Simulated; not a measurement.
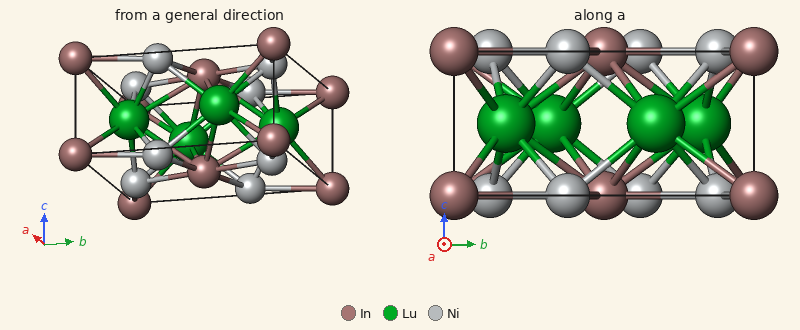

Structure drawing (ball-and-stick), viewed from a general direction and along the a axis. The lines enclose the conventional unit cell; boundary atoms appear with their images.

Size of the cell: a = 7.22 Å, b = 7.22 Å, c = 3.47 Å, α = 90.00°, β = 90.00°, γ = 90.00°.

The composition is Lu2InNi2.

Name the space group.

P4/mbm (No. 127), with In on 2a, Lu on 4h and Ni on 4g.

In how many dimensions do the bonds extend?

The bonds build a three-dimensional framework.

Origin of the cell: a structure listed in the Materials Project, with elements exchanged, so it need not be a known form of the compound. Earlier steps of the study, as a rule a relaxation of our own, may have changed the cell and positions, so they can lie some per cent off the listed ones. It went into a calculation with the program.

Cost: the PBEsol single point behind this (20 atoms in its input) needed 16 s (wall time) on 8 threads of Intel Xeon Platinum 8488C (Sapphire Rapids), with a peak memory of 3.8 GiB. The host was shared, so the time is rough. The program was a development build.
